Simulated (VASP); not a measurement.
## Geometry relaxation of NbAs (part 3 of 3)

NbAs (I4₁md, 4 atoms in the cell); Kohn-Sham DFT of a periodic cell, PBE, VASP PAW PBE potentials, recommended, no spin polarisation (VASP 6.6.1); cutoff 520 eV, 4×4×4 k-mesh, Gaussian smearing of 0.1 eV. The structure derives from an entry of the Crystallography Open Database.

Geometry of the input (Å; fractional positions):
```
-1.7259  1.7259  5.8400
1.7259  -1.7259  5.8400
1.7259  1.7259  -5.8400
Nb 0.0000  0.0000  0.0000
Nb 0.7500  0.2500  0.5000
As 0.4160  0.4160  -0.0000
As 0.1660  0.6660  0.5000
```

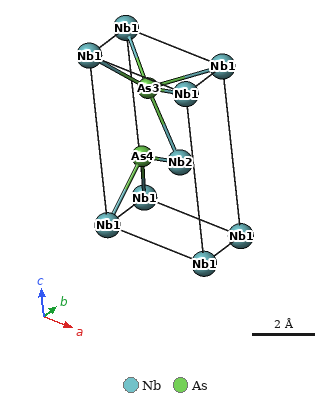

**Figure 1.** The geometry at step 5 of the log (ball-and-stick view of the reduced cell, seen slightly off an axis; atoms are numbered from 1 in the order of the input).

**Parts of OUTCAR, continued**
```
  FREE ENERGIE OF THE ION-ELECTRON SYSTEM (eV)
  ---------------------------------------------------
  free  energy   TOTEN  =       -32.3913037096 eV

  energy  without entropy=      -32.3729501859  energy(sigma->0) =      -32.38212695

--------------------------------------- Ionic step       10  -------------------------------------------

 number of electron      36.0000000 magnetization

------------------------ aborting loop because EDIFF is reached ----------------------------------------

  FORCE on cell =-STRESS in cart. coord.  units (eV):
  Direction    XX          YY          ZZ          XY          YZ          ZX
  --------------------------------------------------------------------------------------
  -------------------------------------------------------------------------------------
  Total        0.0056777      0.0056777      0.0118801      0.0000000      0.0000000      0.0000000
  in kB        0.1277480      0.1277480      0.2673028      0.0000000      0.0000000      0.0000000
  external PRESSURE =       0.1742663 kB  Pullay stress =       0.0000000 kB

 VOLUME and BASIS-vectors are now :
 -----------------------------------------------------------------------------
  energy-cutoff  :      520.00
  volume of cell :       71.21
      direct lattice vectors                 reciprocal lattice vectors
    -1.730632216  1.730632216  5.943688401     0.000000000  0.288911760  0.084122849
     1.730632216 -1.730632216  5.943688401     0.288911760  0.000000000  0.084122849
     1.730632216  1.730632216 -5.943688401     0.288911760  0.288911760  0.000000000

 POSITION                                       TOTAL-FORCE (eV/Angst)
 -----------------------------------------------------------------------------------
      0.00000      0.00000     11.87942        -0.000000     -0.000000     -0.002443
      0.00000      1.73063      2.96389         0.000000      0.000000     -0.002443
      0.00000      0.00000      4.95310        -0.000000      0.000000      0.002443
      1.73063      0.00000      1.98126         0.000000     -0.000000      0.002443
 -----------------------------------------------------------------------------------
    total drift:                               -0.000000     -0.000000      0.000482

  FREE ENERGIE OF THE ION-ELECTRON SYSTEM (eV)
  ---------------------------------------------------
  free  energy   TOTEN  =       -32.3913053910 eV

  energy  without entropy=      -32.3729427102  energy(sigma->0) =      -32.38212405

--------------------------------------- Ionic step       11  -------------------------------------------

 number of electron      36.0000000 magnetization

 Free energy of the ion-electron system (eV)
  ---------------------------------------------------
  ext. energy  EPLUGINS =         0.00000000
  ---------------------------------------------------
  free energy    TOTEN  =       -32.39130658 eV

  energy without entropy =      -32.37294732  energy(sigma->0) =      -32.38212695

 E-fermi :   9.3737     XC(G=0): -11.7328     alpha+bet :-15.9370

 val. band max:        9.3375978790   @ k =  -0.2500   0.2500   0.2500
 cond. band min:       9.3777630824   @ k =  -0.2500   0.5000   0.2500
 fundamental gap:      0.0401652034
 Fermi energy:         9.3737004366

 k-point     1 :       0.0000    0.0000    0.0000
  band No.  band energies     occupation
      1     -45.8348      2.00000
      2     -45.8114      2.00000
      3     -22.0127      2.00000
      4     -21.9335      2.00000
      5     -21.9335      2.00000
      6     -21.7916      2.00000
      7     -21.7916      2.00000
      8     -21.7420      2.00000
      9      -3.7298      2.00000
     10      -1.6067      2.00000
     11       3.2746      2.00000
     12       6.5576      2.00000
     13       7.2286      2.00000
     14       7.2286      2.00000
     15       7.3283      2.00000
     16       7.6435      2.00000
     17       8.0199      2.00000
     18       8.0199      2.00000
     19      10.0801      0.00000
     20      10.5919      0.00000
     21      11.6759      0.00000
     22      12.3040      0.00000

 k-point     2 :       0.2500   -0.0000    0.0000
  band No.  band energies     occupation
      1     -45.8267      2.00000
      2     -45.8083      2.00000
      3     -22.0431      2.00000
      4     -21.9658      2.00000
      5     -21.9243      2.00000
      6     -21.8805      2.00000
      7     -21.7804      2.00000
      8     -21.7556      2.00000
      9      -2.9777      2.00000
     10      -1.4986      2.00000
     11       3.7344      2.00000
     12       5.2567      2.00000
     13       5.8831      2.00000
     14       6.7592      2.00000
     15       7.6186      2.00000
     16       7.6188      2.00000
     17       7.8089      2.00000
     18       8.7525      2.00000
     19       9.6050      0.00107
     20      10.2886      0.00000
     21      10.7722      0.00000
     22      11.6216      0.00000

 k-point     3 :       0.5000   -0.0000    0.0000
  band No.  band energies     occupation
      1     -45.8176      2.00000
      2     -45.8061      2.00000
      3     -22.1404      2.00000
      4     -21.9826      2.00000
      5     -21.9149      2.00000
      6     -21.8992      2.00000
      7     -21.7843      2.00000
      8     -21.7693      2.00000
      9      -1.8056      2.00000
     10      -1.5390      2.00000
     11       3.2307      2.00000
     12       3.9680      2.00000
     13       6.0158      2.00000
     14       6.3059      2.00000
     15       7.1830      2.00000
     16       7.5286      2.00000
     17       7.9578      2.00000
     18       9.2051      1.98287
     19       9.4328      0.40329
     20      10.5004      0.00000
     21      11.4506      0.00000
     22      11.5102      0.00000

 k-point     4 :       0.2500    0.2500    0.0000
  band No.  band energies     occupation
      1     -45.8177      2.00000
      2     -45.8061      2.00000
      3     -22.0289      2.00000
      4     -22.0289      2.00000
      5     -21.9213      2.00000
      6     -21.8750      2.00000
      7     -21.8522      2.00000
      8     -21.7754      2.00000
      9      -2.3434      2.00000
     10      -1.5156      2.00000
     11       4.5068      2.00000
     12       4.7843      2.00000
     13       5.4178      2.00000
     14       5.9673      2.00000
     15       6.2686      2.00000
     16       7.1986      2.00000
     17       8.4609      2.00000
     18       8.5814      2.00000
     19      10.0444      0.00000
     20      10.4663      0.00000
     21      11.3340      0.00000
     22      12.1018      0.00000

 k-point     5 :       0.5000    0.2500    0.0000
  band No.  band energies     occupation
      1     -45.8104      2.00000
      2     -45.8023      2.00000
      3     -22.1229      2.00000
      4     -22.0146      2.00000
      5     -21.9612      2.00000
      6     -21.8830      2.00000
      7     -21.8457      2.00000
      8     -21.7821      2.00000
      9      -1.6502      2.00000
     10      -1.4063      2.00000
     11       3.7068      2.00000
     12       4.2762      2.00000
     13       5.2078      2.00000
     14       5.8979      2.00000
     15       6.7383      2.00000
     16       6.8199      2.00000
     17       8.4321      2.00000
     18       8.5702      2.00000
     19      10.3918      0.00000
     20      11.5024      0.00000
     21      11.6119      0.00000
     22      11.8294      0.00000

 [... the levels of 7 k-points are left out ...]

 k-point    13 :       0.5000    0.5000    0.5000
  band No.  band energies     occupation
      1     -45.8231      2.00000
      2     -45.8231      2.00000
      3     -21.9381      2.00000
      4     -21.9381      2.00000
      5     -21.8791      2.00000
      6     -21.8791      2.00000
      7     -21.7869      2.00000
      8     -21.7869      2.00000
      9      -2.8525      2.00000
     10      -2.8525      2.00000
     11       5.3590      2.00000
     12       5.3590      2.00000
     13       6.8054      2.00000
     14       6.8054      2.00000
     15       6.9145      2.00000
     16       6.9145      2.00000
     17       8.8709      2.00000
     18       8.8709      2.00000
     19      10.3244      0.00000
     20      10.3244      0.00000
     21      11.2061      0.00000
     22      11.2061      0.00000

------------------------ aborting loop because EDIFF is reached ----------------------------------------

  FORCE on cell =-STRESS in cart. coord.  units (eV):
  Direction    XX          YY          ZZ          XY          YZ          ZX
  --------------------------------------------------------------------------------------
  -------------------------------------------------------------------------------------
  Total        0.0044311      0.0044311      0.0043532      0.0000000      0.0000000      0.0000000
  in kB        0.0996946      0.0996946      0.0979416      0.0000000      0.0000000      0.0000000
  external PRESSURE =       0.0991102 kB  Pullay stress =       0.0000000 kB

 VOLUME and BASIS-vectors are now :
 -----------------------------------------------------------------------------
  energy-cutoff  :      520.00
  volume of cell :       71.21
      direct lattice vectors                 reciprocal lattice vectors
    -1.730622815  1.730622815  5.944157596     0.000000000  0.288913330  0.084116209
     1.730622815 -1.730622815  5.944157596     0.288913330  0.000000000  0.084116209
     1.730622815  1.730622815 -5.944157596     0.288913330  0.288913330  0.000000000

 POSITION                                       TOTAL-FORCE (eV/Angst)
 -----------------------------------------------------------------------------------
      0.00000      0.00000     11.88025         0.000000     -0.000000      0.000382
     -0.00000      1.73062      2.96401        -0.000000      0.000000      0.000382
      0.00000      0.00000      4.95361         0.000000      0.000000     -0.000382
      1.73062      0.00000      1.98153        -0.000000     -0.000000     -0.000382
 -----------------------------------------------------------------------------------
    total drift:                               -0.000000     -0.000000      0.000551

  FREE ENERGIE OF THE ION-ELECTRON SYSTEM (eV)
  ---------------------------------------------------
  free  energy   TOTEN  =       -32.3913065849 eV

  energy  without entropy=      -32.3729473238  energy(sigma->0) =      -32.38212695

 reached required accuracy - stopping structural energy minimisation
```

**CONTCAR**
```
NbAs
   1.00000000000000
    -1.7306228151664615    1.7306228151664615    5.9441575959652573
     1.7306228151664615   -1.7306228151664615    5.9441575959652573
     1.7306228151664615    1.7306228151664615   -5.9441575959652573
  Nb              As
     2     2
Direct
     0.9993215110860080    0.9993215110860080    0.0000000000000000
     0.7493215110860080    0.2493215110860079    0.5000000000000000
     0.4166784889139888    0.4166784889139888    0.0000000000000000
     0.1666784889139889    0.6666784889139888    0.5000000000000000

  0.00000000E+00  0.00000000E+00  0.00000000E+00
  0.00000000E+00  0.00000000E+00  0.00000000E+00
  0.00000000E+00  0.00000000E+00  0.00000000E+00
  0.00000000E+00  0.00000000E+00  0.00000000E+00
```

**Trajectory as extended XYZ (Å, eV, eV/Å), 11 frames, from step=0 to step=10**
```
4
Lattice="-1.7259 1.7259 5.8400 1.7259 -1.7259 5.8400 1.7259 1.7259 -5.8400" Properties=species:S:1:pos:R:3:forces:R:3 step=0 energy=-32.36478
Nb    0.0000    0.0000    0.0000    0.0000   0.0000  -0.2864
Nb    0.0000    1.7259    2.9200    0.0000   0.0000  -0.2864
As    0.0000    0.0000    4.8589    0.0000   0.0000   0.2864
As    1.7259    0.0000    1.9389    0.0000   0.0000   0.2864
4
Lattice="-1.7555 1.7555 5.9852 1.7555 -1.7555 5.9852 1.7555 1.7555 -5.9852" Properties=species:S:1:pos:R:3:forces:R:3 step=1 energy=-32.34393
Nb    0.0000    0.0000   11.9562    0.0000   0.0000   0.0791
Nb    0.0000    1.7555    2.9784    0.0000   0.0000   0.0791
As    1.7555    1.7555   -0.9913    0.0000   0.0000  -0.0791
As    1.7555    0.0000    2.0012    0.0000   0.0000  -0.0791
4
Lattice="-1.7382 1.7382 5.9003 1.7382 -1.7382 5.9003 1.7382 1.7382 -5.9003" Properties=species:S:1:pos:R:3:forces:R:3 step=2 energy=-32.38840
Nb    0.0000    0.0000   11.7946    0.0000   0.0000  -0.1136
Nb    0.0000    1.7382    2.9442    0.0000   0.0000  -0.1136
As    0.0000    0.0000    4.9150    0.0000   0.0000   0.1136
As    1.7382    0.0000    1.9649    0.0000   0.0000   0.1136
4
Lattice="-1.7331 1.7331 5.9214 1.7331 -1.7331 5.9214 1.7331 1.7331 -5.9214" Properties=species:S:1:pos:R:3:forces:R:3 step=3 energy=-32.39082
Nb    0.0000    0.0000   11.8311    0.0000   0.0000   0.0404
Nb    0.0000    1.7331    2.9491    0.0000   0.0000   0.0404
As    0.0000    0.0000    4.9382    0.0000   0.0000  -0.0404
As    1.7331    0.0000    1.9775    0.0000   0.0000  -0.0404
4
Lattice="-1.7336 1.7336 5.9193 1.7336 -1.7336 5.9193 1.7336 1.7336 -5.9193" Properties=species:S:1:pos:R:3:forces:R:3 step=4 energy=-32.39085
Nb    0.0000    0.0000   11.8275    0.0000   0.0000   0.0253
Nb    0.0000    1.7336    2.9486    0.0000   0.0000   0.0253
As    0.0000    0.0000    4.9360    0.0000   0.0000  -0.0253
As    1.7336    0.0000    1.9763    0.0000   0.0000  -0.0253
4
Lattice="-1.7328 1.7328 5.9265 1.7328 -1.7328 5.9265 1.7328 1.7328 -5.9265" Properties=species:S:1:pos:R:3:forces:R:3 step=5 energy=-32.39106
Nb    0.0000    0.0000   11.8427    0.0000   0.0000   0.0197
Nb    0.0000    1.7328    2.9530    0.0000   0.0000   0.0197
As    0.0000    0.0000    4.9411    0.0000   0.0000  -0.0197
As    1.7328    0.0000    1.9779    0.0000   0.0000  -0.0197
4
Lattice="-1.7311 1.7311 5.9407 1.7311 -1.7311 5.9407 1.7311 1.7311 -5.9407" Properties=species:S:1:pos:R:3:forces:R:3 step=6 energy=-32.39129
Nb    0.0000    0.0000   11.8728    0.0000   0.0000   0.0082
Nb    0.0000    1.7311    2.9617    0.0000   0.0000   0.0082
As    0.0000    0.0000    4.9514    0.0000   0.0000  -0.0082
As    1.7311    0.0000    1.9810    0.0000   0.0000  -0.0082
4
Lattice="-1.7305 1.7305 5.9454 1.7305 -1.7305 5.9454 1.7305 1.7305 -5.9454" Properties=species:S:1:pos:R:3:forces:R:3 step=7 energy=-32.39130
Nb    0.0000    0.0000   11.8826    0.0000   0.0000   0.0043
Nb    0.0000    1.7305    2.9645    0.0000   0.0000   0.0043
As    0.0000    0.0000    4.9548    0.0000   0.0000  -0.0043
As    1.7305    0.0000    1.9821    0.0000   0.0000  -0.0043
4
Lattice="-1.7306 1.7306 5.9449 1.7306 -1.7306 5.9449 1.7306 1.7306 -5.9449" Properties=species:S:1:pos:R:3:forces:R:3 step=8 energy=-32.39130
Nb    0.0000    0.0000   11.8815    0.0000   0.0000   0.0047
Nb    0.0000    1.7306    2.9642    0.0000   0.0000   0.0047
As    0.0000    0.0000    4.9544    0.0000   0.0000  -0.0047
As    1.7306    0.0000    1.9820    0.0000   0.0000  -0.0047
4
Lattice="-1.7306 1.7306 5.9437 1.7306 -1.7306 5.9437 1.7306 1.7306 -5.9437" Properties=species:S:1:pos:R:3:forces:R:3 step=9 energy=-32.39131
Nb    0.0000    0.0000   11.8794    0.0000   0.0000  -0.0024
Nb    0.0000    1.7306    2.9639    0.0000   0.0000  -0.0024
As    0.0000    0.0000    4.9531    0.0000   0.0000   0.0024
As    1.7306    0.0000    1.9813    0.0000   0.0000   0.0024
4
Lattice="-1.7306 1.7306 5.9442 1.7306 -1.7306 5.9442 1.7306 1.7306 -5.9442" Properties=species:S:1:pos:R:3:forces:R:3 step=10 energy=-32.39131
Nb    0.0000    0.0000   11.8802    0.0000   0.0000   0.0004
Nb    0.0000    1.7306    2.9640    0.0000   0.0000   0.0004
As    0.0000    0.0000    4.9536    0.0000   0.0000  -0.0004
As    1.7306    0.0000    1.9815    0.0000   0.0000  -0.0004
```

**Results in brief**

- outcome: converged
- space group (tolerance 0.01 Å): I4₁md (109)
- electrons treated: 36
- free energy: −32.3913 eV
- Fermi energy: 9.374 eV
- gap on the k-point mesh: none (metallic)
- pressure: 0.01 GPa
- final volume: 71.21 Å³
- largest force (length of the vector) at the end: under 0.001 eV/Å
- final cell: a = 6.428 Å, b = 6.428 Å, c = 6.428 Å, α = 148.76°, β = 148.76°, γ = 44.76°
- hardware: 1 thread of Intel Xeon (Sapphire Rapids), 64 GiB of memory available, shared host
- wall time: 5.2 min
- peak memory: 0.33 GiB

The k-point mesh may be coarse for a cell of this size, so the results may not be converged.
